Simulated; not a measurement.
System: Bi, space group P2/m (No. 10).

Starting cell:
```cif
data_structure
_symmetry_space_group_name_H-M 'P 1'
_symmetry_Int_Tables_number 1
_cell_length_a 3.2384
_cell_length_b 3.2216
_cell_length_c 6.4444
_cell_angle_alpha 90.000
_cell_angle_beta 90.715
_cell_angle_gamma 90.000
_cell_volume 67.23
loop_
_atom_site_label
_atom_site_type_symbol
_atom_site_fract_x
_atom_site_fract_y
_atom_site_fract_z
_atom_site_occupancy
Bi1 Bi 0.54425 0.00000 0.74958 1
Bi2 Bi 0.45575 0.00000 0.25042 1
```

Method: all-electron LAPW DFT, no spin polarisation; energies at scaled volumes of the given cell, shape and fractions fixed, counted from the fit's minimum, third-order Birch-Murnaghan fit. Level: PBEsol.

- k mesh: 8×8×4
- occupations: Fermi–Dirac
- smearing width: 0.05 eV
- potentials: all electron LAPW, scalar relativistic
- program settings: basis error eV/atom 0.001

Predict the energy and pressure against volume. The volume takes the values 31.60, 32.27, 32.94, 33.61, 34.29, 34.96, 35.63 Å³/atom.

A third-order Birch–Murnaghan fit gives V0 = 33.34 Å³/atom, B0 = 53.8 GPa and B′ = 4.7. The energy is 16.92 meV/atom at volume 31.60 Å³/atom and 23.34 meV/atom at 35.63 Å³/atom; the lowest computed point is at volume 33.61 Å³/atom (0.38 meV/atom). The pressure falls from 3.28 GPa at volume 31.60 Å³/atom to −3.06 GPa at 35.63 Å³/atom, and changes sign near 33.35 Å³/atom.

| volume (Å³/atom) | energy (meV/atom) | pressure (GPa) |
| --- | --- | --- |
| 31.60 | 16.92 | 3.28 |
| 32.27 | 6.12 | 1.90 |
| 32.94 | 0.81 | 0.66 |
| 33.61 | 0.38 | −0.43 |
| 34.29 | 4.30 | −1.41 |
| 34.96 | 12.09 | −2.28 |
| 35.63 | 23.34 | −3.06 |

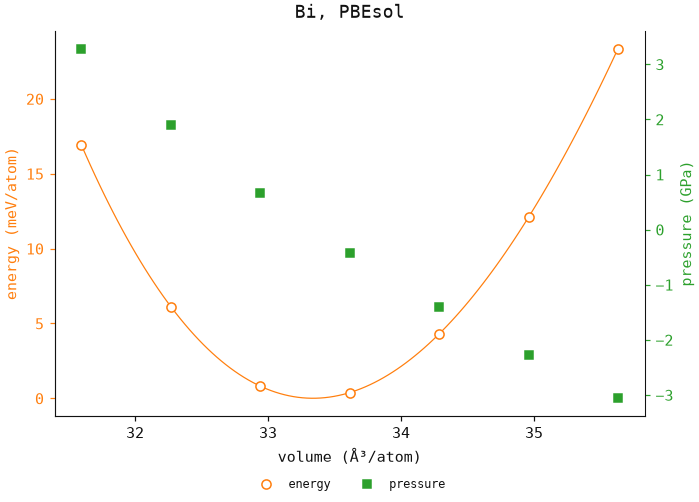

Keep in mind: spin-orbit coupling left out, heavy elements; the atomic fractions, and in a volume scan the shape, are frozen while scaling, which makes layered, chain and framework solids too stiff.

Timing: the PBEsol equation of state behind this (2 atoms in its input) needed 2.5 min of wall time on one thread of Intel Xeon Platinum 8488C (Sapphire Rapids). The host was shared with other jobs. The program was a development build.
